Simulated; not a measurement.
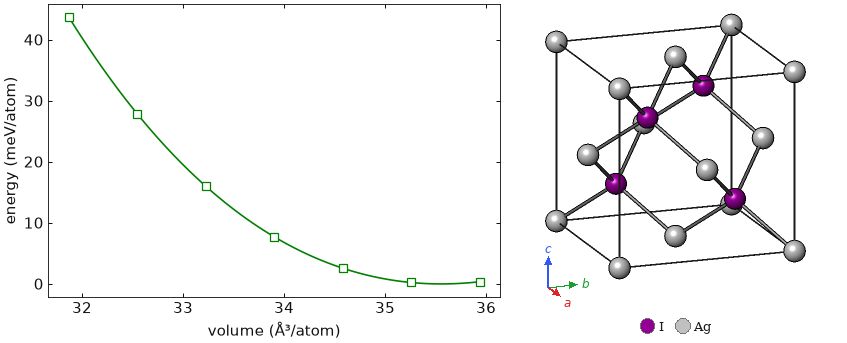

The picture above shows the energy against volume for AgI, space group F-43m (No. 216). The conventional cell is drawn beside the plot.

Structure:
```
I Ag
1.0
     0.00000    3.23650    3.23650
     3.23650    0.00000    3.23650
     3.23650    3.23650    0.00000
I Ag
1 1
Direct
  0.75000 0.75000 0.75000
  0.00000 0.00000 0.00000
```

How it was computed, with an electronic-structure code: plane-wave DFT, no spin polarisation; energies at scaled volumes of the given cell, shape and fractions fixed, counted from the fit's minimum, third-order Birch-Murnaghan fit. Level: r2SCAN.

- k mesh: 7×7×7
- occupations: Fermi–Dirac
- smearing width: 0.05 eV
- potentials: built-in PAW
- wave cutoff: 500 eV
- density cutoff: 2000 eV

This calculation gives: equilibrium volume 35.56 Å³/atom and bulk modulus 29.1 GPa.

Now the level changes from r2SCAN to LDA. The second calculation uses wave cutoff 420.0 eV. How do these quantities change?

The equilibrium volume falls from 35.56 to 31.98 Å³/atom (−10 %) and the bulk modulus rises from 29.1 to 41.3 GPa (+42 %).

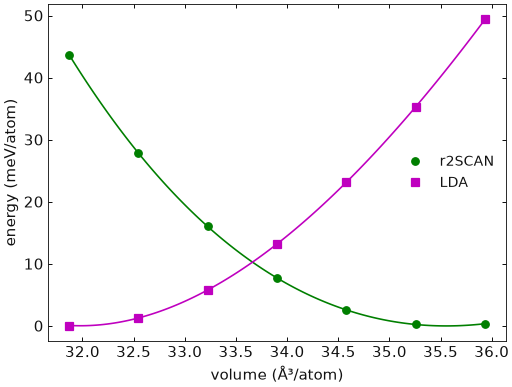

The two results together.

For LDA, limits of the calculation: the fit and the printed pressures may not fully agree, or the minimum may lie near the end of the range.

V0 and the bulk modulus come from third-order Birch–Murnaghan fits.

Wall times with 2 atoms in the input: LDA single point (7 runs), 5.1 to 11 s each; r2SCAN single point (7 runs), 8 to 14 s each; LDA equation of state, 51 s; r2SCAN equation of state, 72 s. They ran on 2 threads of Intel Xeon at 2.5 GHz (Skylake/Cascade Lake). Each time covers all that its run computed. The hosts were shared, so the times are rough. The program was a development build.
